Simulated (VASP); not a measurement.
# Run report: MgO, molecular dynamics (part 3 of 4)

The same run, continued: MgO (Fm-3m, 16 atoms in the cell); Kohn-Sham DFT of a periodic cell, PBE with TS-HI, VASP PAW PBE potentials, materialsproject, no spin polarisation (VASP 6.6.1); cutoff 420 eV, 1×1×1 k-mesh, methfessel-paxton 2 of 0.2 eV. The structure derives from a Materials Project entry. The settings are looser than a standard set-up, so the numbers are not reference values.

Geometry of the input (Å; fractional positions):
```
0.0000  4.1940  4.1940
4.1940  0.0000  4.1940
4.1940  4.1940  0.0000
Mg 0.0000  0.0000  0.0000
Mg 0.0000  -0.0000  0.5000
Mg 0.0000  0.5000  -0.0000
Mg 0.0000  0.5000  0.5000
Mg 0.5000  0.0000  -0.0000
Mg 0.5000  0.0000  0.5000
Mg 0.5000  0.5000  -0.0000
Mg 0.5000  0.5000  0.5000
O  0.2500  0.2500  0.2500
O  0.2500  0.2500  0.7500
O  0.2500  0.7500  0.2500
O  0.2500  0.7500  0.7500
O  0.7500  0.2500  0.2500
O  0.7500  0.2500  0.7500
O  0.7500  0.7500  0.2500
O  0.7500  0.7500  0.7500
```

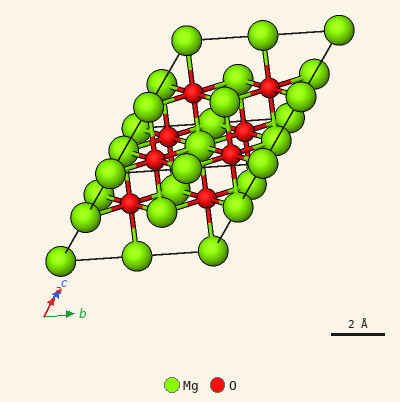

*The starting structure (ball-and-stick view of the cell of the calculation, seen at an oblique angle).*

Parts of OUTCAR, continued:
```
 -----------------------------------------------------------------------------------
      4.19382      4.19262      0.00288         0.044214     -0.011730     -0.081461
      2.10198      2.10285      0.00308        -0.027083     -0.110183     -0.020966
      6.29174      4.19561      2.10162         0.031387      0.005155     -0.092058
      4.19360      2.10996      2.09852         0.006003     -0.197133     -0.030511
      8.37921      6.28704      6.28114         0.127340      0.041784      0.132329
      6.28256      4.19420      6.29445         0.041742     -0.021482     -0.002960
      2.10238      2.09509      4.19573        -0.096355      0.043915     -0.049372
      4.19619      4.19558      4.19365        -0.059655      0.020721      0.030192
      2.09731      2.09194      2.09887        -0.058109     -0.011904     -0.039258
      4.18794      4.18310      2.09097         0.054303      0.093148      0.005537
      4.19003      2.10008      4.18733         0.060060     -0.006540      0.043991
      6.28668      4.19687      4.19459         0.025014     -0.057342     -0.023910
      2.09745      4.19563      4.18595        -0.019662      0.036012      0.072268
      4.20240      6.28361      4.20395        -0.068944      0.063514     -0.075186
      4.19699      4.19110      6.29215        -0.045887     -0.028441      0.030736
      6.30014      6.28702      6.28748        -0.006831      0.077787      0.063097
 -----------------------------------------------------------------------------------
    total drift:                                0.007538     -0.062719     -0.037533

  FREE ENERGIE OF THE ION-ELECTRON SYSTEM (eV)
  ---------------------------------------------------
  free  energy   TOTEN  =       -89.2163698809 eV

  energy  without entropy=      -89.2494035630  energy(sigma->0) =      -89.22462830

  ENERGY OF THE ELECTRON-ION-THERMOSTAT SYSTEM (eV)
  ---------------------------------------------------
% ion-electron   TOTEN  =       -89.216370  see above
  kinetic energy EKIN   =         1.350741
  kin. lattice  EKIN_LAT=         0.000000  (temperature  696.65 K)
  nose potential ES     =        -0.000000
  nose kinetic   EPS    =         0.000000
  ---------------------------------------------------
  total energy   ETOTAL =       -87.865629 eV

--------------------------------------- Ionic step        3  -------------------------------------------

 number of electron     112.0000385 magnetization

------------------------ aborting loop because EDIFF is reached ----------------------------------------

  Tkatchenko/Scheffler method for vdW energy calculation

  Number of pair interactions contributing to vdW energy:  482054

  Edisp (eV):   -1.40216

  FORCE on cell =-STRESS in cart. coord.  units (eV):
  Direction    XX          YY          ZZ          XY          YZ          ZX
  --------------------------------------------------------------------------------------
  -------------------------------------------------------------------------------------
  Total       4.21142     4.25293     4.23529     0.03887     0.03939     0.03150
  in kB      45.73231    46.18310    45.99150     0.42204     0.42769     0.34209
  external pressure =       45.97 kB  Pullay stress =        0.00 kB

 VOLUME and BASIS-vectors are now :
 -----------------------------------------------------------------------------
  energy-cutoff  :      420.00
  volume of cell :      147.54
      direct lattice vectors                 reciprocal lattice vectors
     0.000000000  4.194002785  4.194002785    -0.119217851  0.119217851  0.119217851
     4.194002785  0.000000000  4.194002785     0.119217851 -0.119217851  0.119217851
     4.194002785  4.194002785  0.000000000     0.119217851  0.119217851 -0.119217851

 POSITION                                       TOTAL-FORCE (eV/Angst)
 -----------------------------------------------------------------------------------
      4.19365      4.19124      0.00572         0.084861     -0.029197     -0.148087
      2.10694      2.10866      0.00616        -0.030262     -0.186284     -0.027677
      6.29249      4.19721      2.10621         0.064081      0.015461     -0.155742
      4.19320      2.12284      2.10004         0.011213     -0.351132     -0.050855
      8.37046      6.28309      6.27133         0.225807      0.063479      0.216688
      6.27414      4.19439      6.29790         0.046445     -0.041735      0.002772
      2.10772      2.09319      4.19745        -0.162864      0.077898     -0.090518
      4.19836      4.19717      4.19330        -0.107042      0.044760      0.055440
      2.09758      2.08687      2.10072        -0.114281     -0.002737     -0.089829
      4.18192      4.17225      2.08494         0.114706      0.209093      0.020093
      4.18608      2.10315      4.18068         0.130892     -0.023180      0.107115
      6.28236      4.19971      4.19516         0.073490     -0.124574     -0.047641
      2.09788      4.19728      4.17795        -0.037687      0.068295      0.169597
      4.21075      6.27626      4.21384        -0.145858      0.138134     -0.149895
      4.19995      4.18817      6.29332        -0.110463     -0.046666      0.054426
      6.30926      6.28309      6.28400        -0.036899      0.159921      0.130758
 -----------------------------------------------------------------------------------
    total drift:                                0.006137     -0.028462     -0.003355

  FREE ENERGIE OF THE ION-ELECTRON SYSTEM (eV)
  ---------------------------------------------------
  free  energy   TOTEN  =       -89.1983177785 eV

  energy  without entropy=      -89.2313552439  energy(sigma->0) =      -89.20657714

  ENERGY OF THE ELECTRON-ION-THERMOSTAT SYSTEM (eV)
  ---------------------------------------------------
% ion-electron   TOTEN  =       -89.198318  see above
  kinetic energy EKIN   =         1.331898
  kin. lattice  EKIN_LAT=         0.000000  (temperature  686.93 K)
  nose potential ES     =        -0.000010
  nose kinetic   EPS    =         0.000000
  ---------------------------------------------------
  total energy   ETOTAL =       -87.866430 eV

[... ionic steps 4 to 27 ...]

--------------------------------------- Ionic step       28  -------------------------------------------

 number of electron     111.9999922 magnetization

------------------------ aborting loop because EDIFF is reached ----------------------------------------

  Tkatchenko/Scheffler method for vdW energy calculation

  Number of pair interactions contributing to vdW energy:  483139

  Edisp (eV):   -1.39807

  FORCE on cell =-STRESS in cart. coord.  units (eV):
  Direction    XX          YY          ZZ          XY          YZ          ZX
  --------------------------------------------------------------------------------------
  -------------------------------------------------------------------------------------
  Total       7.45720     7.53325     8.74258    -0.05588    -0.06185     0.09305
  in kB      80.97859    81.80448    94.93672    -0.60684    -0.67168     1.01039
  external pressure =       85.91 kB  Pullay stress =        0.00 kB

 VOLUME and BASIS-vectors are now :
 -----------------------------------------------------------------------------
  energy-cutoff  :      420.00
  volume of cell :      147.54
      direct lattice vectors                 reciprocal lattice vectors
     0.000000000  4.194002785  4.194002785    -0.119217851  0.119217851  0.119217851
     4.194002785  0.000000000  4.194002785     0.119217851 -0.119217851  0.119217851
     4.194002785  4.194002785  0.000000000     0.119217851  0.119217851 -0.119217851

 POSITION                                       TOTAL-FORCE (eV/Angst)
 -----------------------------------------------------------------------------------
      4.22744      8.34166      4.19790        -0.011803      0.073247     -0.354334
      2.21410      2.16536      0.06521        -0.576580     -0.743494     -0.687727
      2.14273      0.03658      2.15400        -0.251617     -0.710982     -0.555794
      4.18645      2.23507      2.12263         0.253855     -1.099459      0.057835
      4.11167      2.01633      6.10787         1.344457      0.211407      0.931015
      6.11682      4.18823      6.36113         1.388980      0.215479     -0.767017
      2.15281      2.07733      4.19804        -0.757767      0.076300     -0.066577
      4.20104      4.24276      4.20518        -0.253989     -0.334362     -0.126201
      2.03699      1.98914      2.09360         0.019436      0.793018      0.055606
      4.09889      4.15627      1.96367         0.262885      0.703125      0.609291
      4.17669      2.16613      4.09390         0.115886     -0.057141      0.287475
      6.23891      4.18426      4.18376         0.303954     -0.128209      0.129521
      2.09128      4.27812      4.11237         0.115363     -0.190054      0.736324
      4.32243      6.20262      4.38302        -0.567459      0.679495     -0.454158
      4.16814      4.07408      6.35212        -0.229476      0.125066     -0.068066
      6.42623      6.28980      6.28764        -1.157432      0.357531      0.281222
 -----------------------------------------------------------------------------------
    total drift:                               -0.001306     -0.029033      0.008415

  FREE ENERGIE OF THE ION-ELECTRON SYSTEM (eV)
  ---------------------------------------------------
  free  energy   TOTEN  =       -88.3444068565 eV

  energy  without entropy=      -88.3786267187  energy(sigma->0) =      -88.35296182

  ENERGY OF THE ELECTRON-ION-THERMOSTAT SYSTEM (eV)
  ---------------------------------------------------
% ion-electron   TOTEN  =       -88.344407  see above
  kinetic energy EKIN   =         0.560778
  kin. lattice  EKIN_LAT=         0.000000  (temperature  289.22 K)
  nose potential ES     =        -0.239490
  nose kinetic   EPS    =         0.161106
  ---------------------------------------------------
  total energy   ETOTAL =       -87.862012 eV

--------------------------------------- Ionic step       29  -------------------------------------------

 number of electron     111.9999931 magnetization

------------------------ aborting loop because EDIFF is reached ----------------------------------------

  Tkatchenko/Scheffler method for vdW energy calculation

  Number of pair interactions contributing to vdW energy:  483131

  Edisp (eV):   -1.39800

  FORCE on cell =-STRESS in cart. coord.  units (eV):
  Direction    XX          YY          ZZ          XY          YZ          ZX
  --------------------------------------------------------------------------------------
  -------------------------------------------------------------------------------------
  Total       7.31317     7.42184     8.75137    -0.05232    -0.07568     0.03459
  in kB      79.41458    80.59463    95.03209    -0.56813    -0.82181     0.37566
  external pressure =       85.01 kB  Pullay stress =        0.00 kB

 VOLUME and BASIS-vectors are now :
 -----------------------------------------------------------------------------
  energy-cutoff  :      420.00
  volume of cell :      147.54
      direct lattice vectors                 reciprocal lattice vectors
     0.000000000  4.194002785  4.194002785    -0.119217851  0.119217851  0.119217851
     4.194002785  0.000000000  4.194002785     0.119217851 -0.119217851  0.119217851
     4.194002785  4.194002785  0.000000000     0.119217851  0.119217851 -0.119217851

 POSITION                                       TOTAL-FORCE (eV/Angst)
 -----------------------------------------------------------------------------------
      4.23029      8.33969      4.19423        -0.067722      0.092631     -0.261686
      2.21686      2.16294      0.06570        -0.611419     -0.685216     -0.727467
      2.14511      0.03622      2.15250        -0.320273     -0.743546     -0.524320
      4.18674      2.22886      2.12320         0.276034     -0.893362      0.086843
      4.11839      2.01454      6.10564         1.158792      0.225961      0.920183
      6.11526      4.18807      6.36108         1.411110      0.241910     -0.768050
      2.14976      2.07794      4.19629        -0.688186      0.051781     -0.011120
      4.19869      4.24406      4.20617        -0.208863     -0.358948     -0.163164
      2.03202      1.98872      2.09151         0.083950      0.819593      0.109167
      4.09852      4.16902      1.96156         0.238986      0.481130      0.630142
      4.18003      2.16813      4.09417         0.044397     -0.054410      0.234620
      6.24054      4.17996      4.18274         0.268993     -0.058716      0.161514
      2.09077      4.28246      4.11716         0.136344     -0.247763      0.655072
      4.32189      6.20590      4.38620        -0.535802      0.619727     -0.446932
      4.16151      4.06789      6.35549        -0.106900      0.189884     -0.098486
      6.42206      6.29505      6.29213        -1.080775      0.284840      0.209732
 -----------------------------------------------------------------------------------
    total drift:                               -0.001333     -0.034503      0.006047

  FREE ENERGIE OF THE ION-ELECTRON SYSTEM (eV)
  ---------------------------------------------------
  free  energy   TOTEN  =       -88.3746673736 eV

  energy  without entropy=      -88.4088921012  energy(sigma->0) =      -88.38322356

  ENERGY OF THE ELECTRON-ION-THERMOSTAT SYSTEM (eV)
  ---------------------------------------------------
% ion-electron   TOTEN  =       -88.374667  see above
  kinetic energy EKIN   =         0.602155
  kin. lattice  EKIN_LAT=         0.000000  (temperature  310.56 K)
  nose potential ES     =        -0.265584
  nose kinetic   EPS    =         0.175989
  ---------------------------------------------------
  total energy   ETOTAL =       -87.862107 eV

--------------------------------------- Ionic step       30  -------------------------------------------

 number of electron     111.9999949 magnetization

 Free energy of the ion-electron system (eV)
  ---------------------------------------------------
  ext. energy  EPLUGINS =         0.00000000
  ---------------------------------------------------
  free energy    TOTEN  =       -87.00184424 eV

  energy without entropy =      -87.03617202  energy(sigma->0) =      -87.01042618

 E-fermi :   3.4921     XC(G=0): -11.3924     alpha+bet :-12.9493

 val. band max:        3.3807409801   @ k =   0.0000   0.0000   0.0000
 cond. band min:       7.8849387731   @ k =   0.0000   0.0000   0.0000
 fundamental gap:      4.5041977931
 Fermi energy:         3.4921056734

 k-point     1 :       0.0000    0.0000    0.0000
  band No.  band energies     occupation
      1     -36.4038      2.00000
      2     -36.3764      2.00000
      3     -36.3700      2.00000
      4     -36.3675      2.00000
      5     -36.3598      2.00000
      6     -36.3418      2.00000
      7     -36.3312      2.00000
      8     -36.3275      2.00000
      9     -36.3151      2.00000
     10     -36.3080      2.00000
     11     -36.3004      2.00000
     12     -36.2971      2.00000
     13     -36.2752      2.00000
     14     -36.2698      2.00000
     15     -36.2623      2.00000
     16     -36.2487      2.00000
     17     -36.2339      2.00000
     18     -36.2042      2.00000
     19     -36.1945      2.00000
     20     -36.1845      2.00000
     21     -36.1246      2.00000
     22     -36.1134      2.00000
     23     -36.0516      2.00000
     24     -36.0398      2.00000
     25     -14.0567      2.00000
     26     -12.7097      2.00000
     27     -12.6705      2.00000
     28     -12.6342      2.00000
     29     -12.6148      2.00000
     30     -12.4262      2.00000
     31     -12.3859      2.00000
     32     -12.2778      2.00000
     33      -1.5246      2.00000
     34      -1.4957      2.00000
     35      -1.4702      2.00000
     36      -1.4435      2.00000
     37      -0.9062      2.00000
     38      -0.8925      2.00000
     39      -0.8444      2.00000
     40       1.8600      2.00000
     41       1.8878      2.00000
     42       1.9012      2.00000
     43       1.9187      2.00000
     44       1.9385      2.00000
     45       1.9532      2.00000
     46       2.5535      2.00000
     47       2.5700      2.00000
     48       2.6090      2.00000
     49       2.6351      2.00000
     50       2.6538      2.00000
     51       2.6979      2.00000
     52       2.7182      2.00000
     53       2.7665      1.99998
     54       3.3399      2.06959
     55       3.3672      1.99396
     56       3.3807      1.93648
     57       7.8849      0.00000
     58      10.9356      0.00000
     59      10.9591      0.00000
     60      11.0219      0.00000
     61      11.0685      0.00000
     62      12.1442      0.00000
     63      12.2620      0.00000
     64      12.3022      0.00000
     65      12.9047      0.00000
     66      13.0068      0.00000
     67      13.0789      0.00000

------------------------ aborting loop because EDIFF is reached ----------------------------------------

  Tkatchenko/Scheffler method for vdW energy calculation

  Number of pair interactions contributing to vdW energy:  483131

  Edisp (eV):   -1.39800

  FORCE on cell =-STRESS in cart. coord.  units (eV):
  Direction    XX          YY          ZZ          XY          YZ          ZX
  --------------------------------------------------------------------------------------
  -------------------------------------------------------------------------------------
  Total       7.11592     7.26726     8.67830    -0.04396    -0.08458    -0.02310
  in kB      77.27258    78.91599    94.23863    -0.47734    -0.91851    -0.25089
  external pressure =       83.48 kB  Pullay stress =        0.00 kB

 VOLUME and BASIS-vectors are now :
 -----------------------------------------------------------------------------
  energy-cutoff  :      420.00
  volume of cell :      147.54
      direct lattice vectors                 reciprocal lattice vectors
     0.000000000  4.194002785  4.194002785    -0.119217851  0.119217851  0.119217851
     4.194002785  0.000000000  4.194002785     0.119217851 -0.119217851  0.119217851
     4.194002785  4.194002785  0.000000000     0.119217851  0.119217851 -0.119217851

 POSITION                                       TOTAL-FORCE (eV/Angst)
 -----------------------------------------------------------------------------------
      4.23315      8.33774      4.19041        -0.123971      0.113138     -0.164546
      2.21940      2.16022      0.06591        -0.645829     -0.623365     -0.765296
      2.14739      0.03555      2.15079        -0.391286     -0.771412     -0.491460
      4.18714      2.22224      2.12380         0.298186     -0.697549      0.118166
      4.12564      2.01282      6.10375         0.968369      0.248316      0.903408
      6.11426      4.18800      6.36071         1.428698      0.267256     -0.764758
      2.14640      2.07857      4.19453        -0.615404      0.028794      0.046254
      4.19624      4.24524      4.20710        -0.164527     -0.382728     -0.200776
      2.02705      1.98879      2.08947         0.160463      0.843040      0.168472
      4.09829      4.18219      1.95980         0.205165      0.267762      0.651181
      4.18343      2.17013      4.09457        -0.030795     -0.048933      0.181665
      6.24235      4.17558      4.18181         0.230397      0.015365      0.202600
      2.09034      4.28669      4.12239         0.158331     -0.310836      0.569938
      4.32101      6.20959      4.38913        -0.501387      0.558554     -0.435947
      4.15475      4.06176      6.35884         0.028391      0.260807     -0.136448
      6.41720      6.30052      6.29679        -1.005940      0.209254      0.134836
 -----------------------------------------------------------------------------------
    total drift:                               -0.001139     -0.022537      0.017287

  FREE ENERGIE OF THE ION-ELECTRON SYSTEM (eV)
  ---------------------------------------------------
  free  energy   TOTEN  =       -88.3998475146 eV

  energy  without entropy=      -88.4341752942  energy(sigma->0) =      -88.40842946

  ENERGY OF THE ELECTRON-ION-THERMOSTAT SYSTEM (eV)
  ---------------------------------------------------
% ion-electron   TOTEN  =       -88.399848  see above
  kinetic energy EKIN   =         0.639685
  kin. lattice  EKIN_LAT=         0.000000  (temperature  329.92 K)
  nose potential ES     =        -0.292801
  nose kinetic   EPS    =         0.190716
  ---------------------------------------------------
  total energy   ETOTAL =       -87.862248 eV
```

Run time: the VASP run behind this (16 atoms in its input) took 12 min of wall time on one MPI rank of Intel Xeon Platinum 8559C (Emerald Rapids). Command: `mpirun -np 1 vasp_std > vasp.out`. The host was shared with other jobs.
